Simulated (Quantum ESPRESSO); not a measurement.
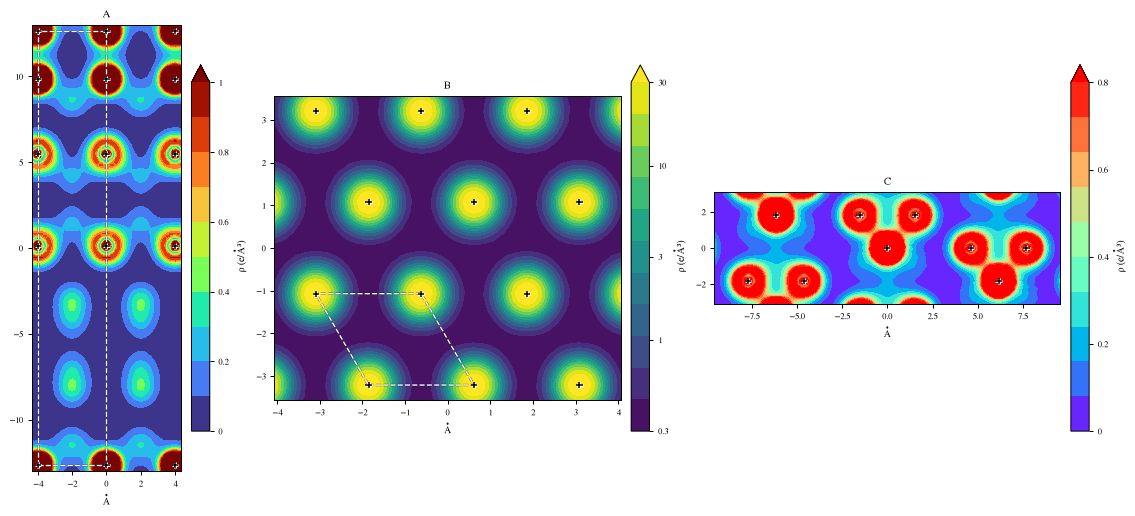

The valence charge density (pseudo) of 3 systems, each on a plane through atoms (crosses mark nuclei in the plane).

These are results of Kohn-Sham DFT of a periodic cell, PBEsol, GBRV 1.5 PBEsol (Quantum ESPRESSO 7.5), not measurements.

System 1: Co, the (001) plane of the conventional cell. Space group P6₃/mmc; a cell that goes back to a database of computed crystals (as listed there, or changed since), not necessarily the ambient phase; computed pressure about −6 GPa in this cell; spin-polarised.

```
Co
1.0
     2.47056    0.00000    0.00000
    -1.23528    2.13957    0.00000
     0.00000    0.00000    8.08823
Co
4
Cartesian
  1.2353 0.7132 6.0662
  0.0000 0.0000 4.0441
  0.0000 1.4264 2.0221
  0.0000 0.0000 0.0000
```

System 2: InSe, the (100) plane of the conventional cell. Space group R3m; not relaxed (largest force 0.3 eV/Å).

```
In Se
1.0
    -2.00000    3.46410    0.00000
     4.00000    0.00000    0.00000
     0.00000    0.00000  -25.32000
In Se
6 6
Direct
  0.33333 0.66667 0.77807
  0.66667 0.33333 0.44473
  0.00000 0.00000 0.11140
  0.33333 0.66667 0.66667
  0.66667 0.33333 0.33333
  0.00000 0.00000 0.00000
  0.00000 0.00000 0.82810
  0.33333 0.66667 0.49477
  0.66667 0.33333 0.16143
  0.66667 0.33333 0.94983
  0.00000 0.00000 0.61650
  0.33333 0.66667 0.28317
```

System 3: MoS$_{2}$, the (110) plane of the conventional cell. Space group R3m.

```
CELL_PARAMETERS angstrom
3.16000 0.00000 0.00000
-1.58000 2.73664 0.00000
0.00000 0.00000 18.45000
ATOMIC_POSITIONS crystal
Mo 0.00000 0.00000 0.00000
Mo 0.66667 0.33333 0.33333
Mo 0.33333 0.66667 0.66667
S 0.33333 0.66667 0.08367
S 0.00000 0.00000 0.41700
S 0.66667 0.33333 0.75033
S 0.00000 0.00000 0.25000
S 0.66667 0.33333 0.58333
S 0.33333 0.66667 0.91667
```

Match each panel to its system.

Answer. Panel A is system 2, InSe: the plane holds In and Se. In–In (2.82 Å): the density is about 0.32 e/Å³ at the midpoint. Panel B is system 1, Co: the plane holds Co. Co–Co (2.47 Å): ρ at the midpoint is about 0.35 e/Å³. Panel C is system 3, MoS$_{2}$: the plane holds Mo and S. Mo–S (2.39 Å): ρ at the midpoint is about 0.63 e/Å³.

Cost: 3 timed runs behind this (PBEsol single point; inputs of 3 to 4 atoms) needed 2.3 to 6.2 min of wall time each, on 2 MPI ranks of Arm Neoverse V1 or Arm Neoverse V2. The hosts were shared with other jobs, which can slow a run.
